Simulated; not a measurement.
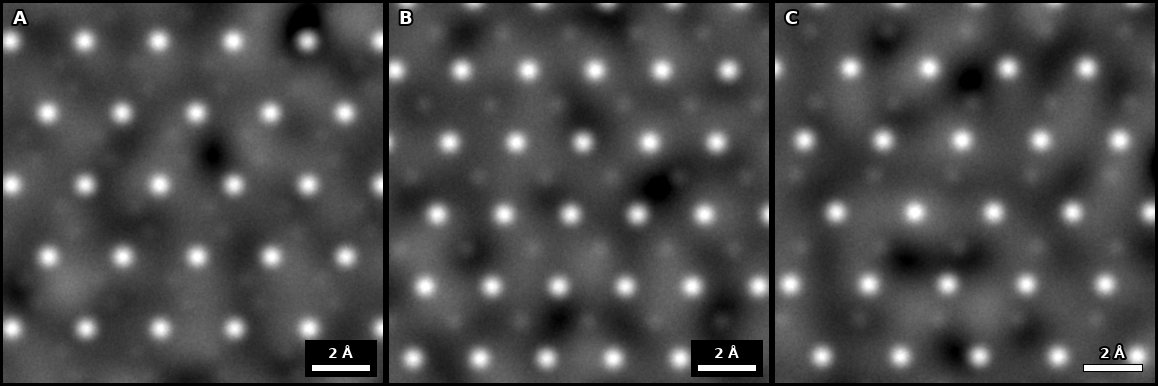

Three views of CuO (Cc, No. 9) along different zone axes. Simulated incoherent Z contrast: every atom adds Z^1.8 spread by a probe of 0.52 Å full width; channelling and multiple scattering are left out. The probe carries 25 % of its weight in a tail 2.5 times as wide. The display is stretched by a gamma of 0.65; percentages refer to the linear signal. Shot noise and the speckle of an amorphous layer were added. Atomic positions: a calculation's starting geometry.

```cif
data_structure
_symmetry_space_group_name_H-M 'Cc'
_symmetry_Int_Tables_number 9
_cell_length_a 4.6927
_cell_length_b 3.4283
_cell_length_c 5.1370
_cell_angle_alpha 90.000
_cell_angle_beta 99.546
_cell_angle_gamma 90.000
_cell_volume 81.50
loop_
_atom_site_label
_atom_site_type_symbol
_atom_site_symmetry_multiplicity
_atom_site_Wyckoff_symbol
_atom_site_fract_x
_atom_site_fract_y
_atom_site_fract_z
_atom_site_occupancy
Cu1 Cu 4 a 0.25000 0.24670 0.00000 1
O1 O 4 a 0.48960 0.91770 0.26020 1
```

Match the panels to the zone axes [010], [011] and [110].

Answer. A is [011]: projected cell 2.61 × 2.84 Å, 117°. B is [010]: projected cell 2.35 × 2.57 Å, 100°. C is [110]: projected cell 2.77 × 5.09 Å, 96°.

Cost: the run behind this (4 atoms in its input) took 3 s (wall time) on 2 threads of Arm Neoverse V2, with a peak memory of 0.32 GiB. The command was `dft run input.yaml --threads 2 --pin off --max-ram 5120MiB --backend cpu --events-out ev --progress --plain --runs-dir out`. The host was shared, and the program was a development build.
